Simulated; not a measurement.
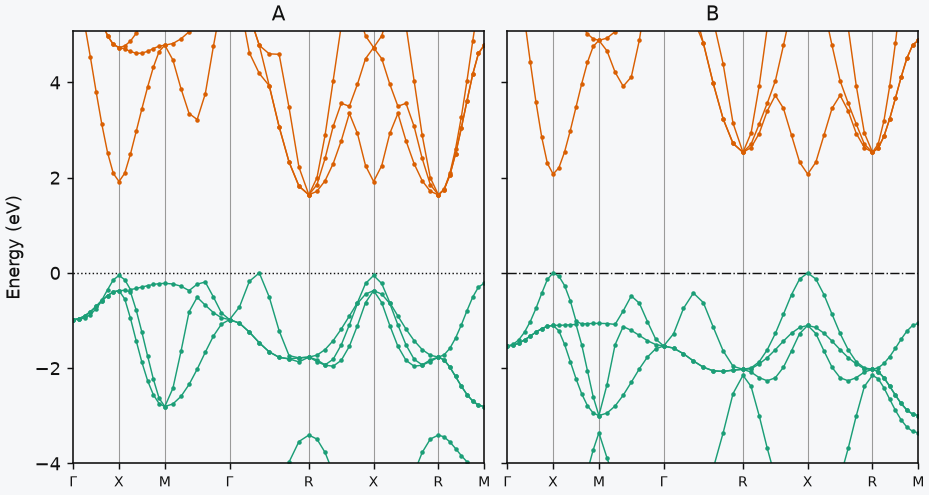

Band structures of two compounds with space group Pm-3m and 2 atoms in the cell that differ in one element, each in its own cell. Zero is the valence-band top, or the Fermi level for a metal. DFT, PBE, PAW with the program's default frozen-core files, scalar-relativistic, no spin polarisation.

**Which panel is which compound? They are TlCl and TlI.**

A is TlI; B is TlCl. Gaps along the path: TlCl 2.08 eV (direct), at 28.2 Å³ per atom; TlI 1.64 eV (indirect), at 37.0 Å³ per atom. Going from Cl to the heavier I narrows the gap by 0.44 eV.

Spin-orbit coupling is left out, which matters for Tl and I.

Cost: of two timed runs behind this (inputs of 2 atoms), the shorter took 12 s of wall time and the longer 13 s, on one thread (processor not recorded). The program was a development build.
